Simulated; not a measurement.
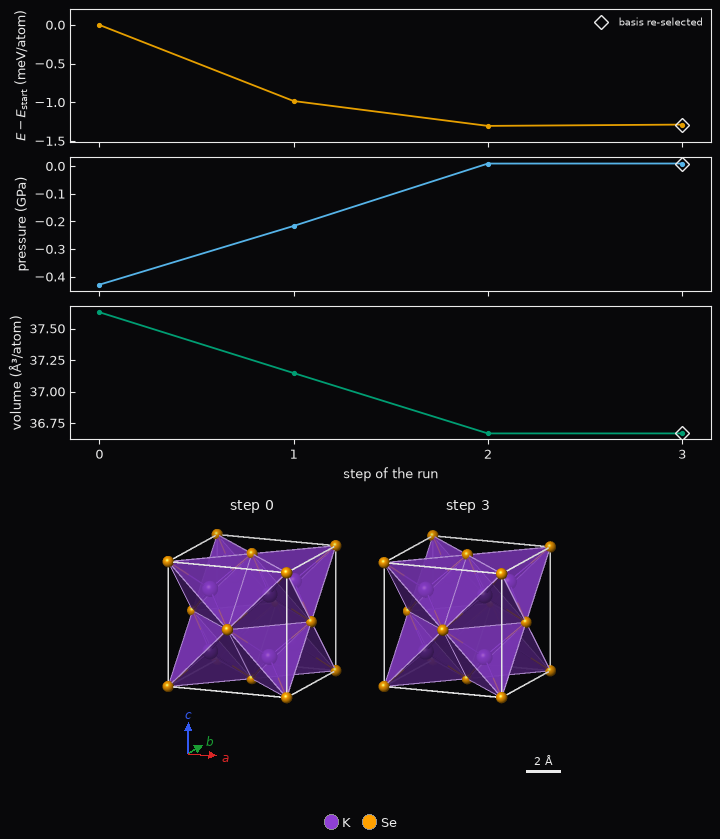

First and last geometry of a relaxation of crystalline K₂Se (set up in Fm-3m), with the history of the run. The picture is a polyhedral view of the conventional cell (4 times the calculation's cell), seen slightly off an axis. Lengths and directions refer to the drawn axes.

Theory: DFT PBE+D3(BJ), scalar-relativistic, plane waves, PAW.

Input
```yaml
crystal:
  lattice:
    - [0.0, 3.83595562, 3.83595562]
    - [3.83595562, 0.0, 3.83595562]
    - [3.83595562, 3.83595562, 0.0]
  atoms:
    - { symbol: K, position: [0.25, 0.25, 0.25] }
    - { symbol: K, position: [0.75, 0.75, 0.75] }
    - { symbol: Se, position: [0.0, 0.0, 0.0] }
basis:
  ecutwfc: 420
kpoints:
  mp_grid: { grid: [6, 6, 6] }
hamiltonian:
  xc: pbe
  dispersion: d3bj
scf:
  occupations: { method: gaussian, width: 0.02 }
output:
  forces: true
  stress: true
  eigenvalues: true
relax:
  adjacent_minimum: "off"
  f_tol: 0.01
  max_steps: 80
  cell: { stress_tol: 0.05 }
```

Launched with:
```bash
dft run input.yaml --threads 1 --pin off --max-ram 2048MiB --backend cpu --events-out ev --progress --plain --runs-dir out
```

What do the curves and the structures tell?

Answer. It converged. The atoms keep their places relative to the cell (all moves are under 0.005 Å). Cell: a = b = c 7.672 → 7.606 Å (−0.9 %). Volume −2.6 %. Some distances before and after: K1–Se3 3.322 → 3.293 Å. The space group stays Fm-3m (No. 225). Over 2 accepted moves (3 points after the start) the energy falls by 1.3 meV per atom. All forces vanish by symmetry, so only the cell relaxes. Pressure: −0.43 GPa at the start and 0.01 GPa at the end. At 1 point the geometry stayed and the basis and grid were re-selected for the new cell (energy shift of less than 0.05 meV per atom at most each time). Cost: 9.6 s on 1 thread of Intel(R) Xeon(R) Platinum 8259CL CPU @ 2.50GHz (Skylake/Cascade Lake), on a shared host, peak memory 0.46 GiB.

```tsv
step	E − E(0), meV/atom	pressure, GPa	volume, Å³/atom	note
0	0.00	-0.43	37.630	
1	-0.98	-0.22	37.147	
2	-1.31	0.01	36.668	
3	-1.29	0.01	36.668	same geometry, new basis
```
